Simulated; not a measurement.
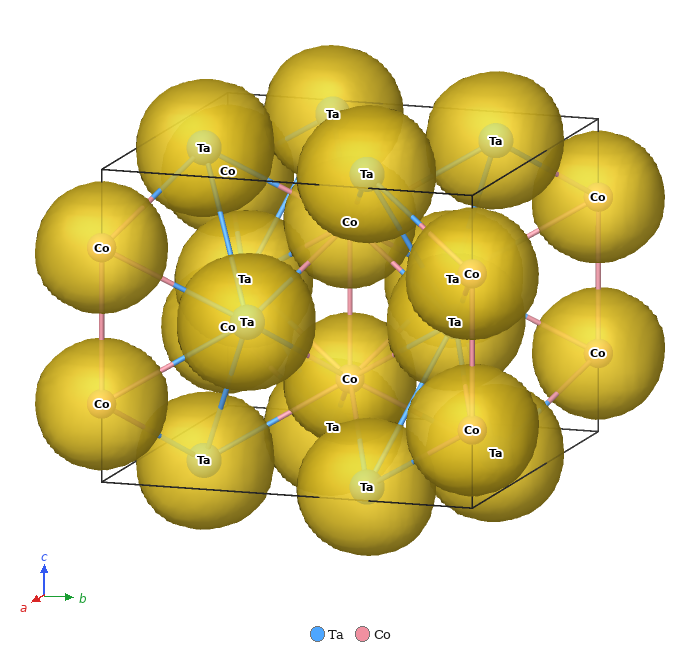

Figure. Ta2Co. Isosurface of the valence charge density (pseudo) at 0.5 e/Å³ (yellow), seen slightly off an axis. Sticks mark near contacts.

Space group I4/mcm; a structure from a database of computed crystals, not necessarily the ambient phase; computed pressure about 21 GPa in this cell; the program warned that a starting moment wasn't kept; spin-polarised, but the moments vanished.

Method: Kohn-Sham DFT of a periodic cell, PBE, built-in PAW.

### What does this surface tell about the bonding?

At this value the density breaks into separate islands; it holds about 80 % of the electrons treated as valence (semicore included). It bridges none of the near contacts. It is pinched off along the shortest Co–Co (2.43 Å), Ta–Co (2.55 Å), Ta–Ta (2.72 Å) and Ta–Ta (2.85 Å) contacts. On the grid the lowest density along these lines, outside the cores, is 0.41 e/Å³ (Co–Co, 2.43 Å), 0.4 e/Å³ (Ta–Co, 2.55 Å), 0.36 e/Å³ (Ta–Ta, 2.72 Å) and 0.31 e/Å³ (Ta–Ta, 2.85 Å).

### Does the calculation give a band gap?

It has no gap at the Fermi level at this level of theory.

Cost: the PBE single point behind this (6 atoms in its input) took 12 s on 2 threads of Intel Xeon Platinum 8581C (Emerald Rapids), with a peak memory of 0.69 GiB. The command was `dft run input.yaml --threads 2 --pin off --max-ram 5120MiB --backend cpu --events-out ev --progress --plain --runs-dir out`. The host was shared, so the time is rough. The program was a development build.
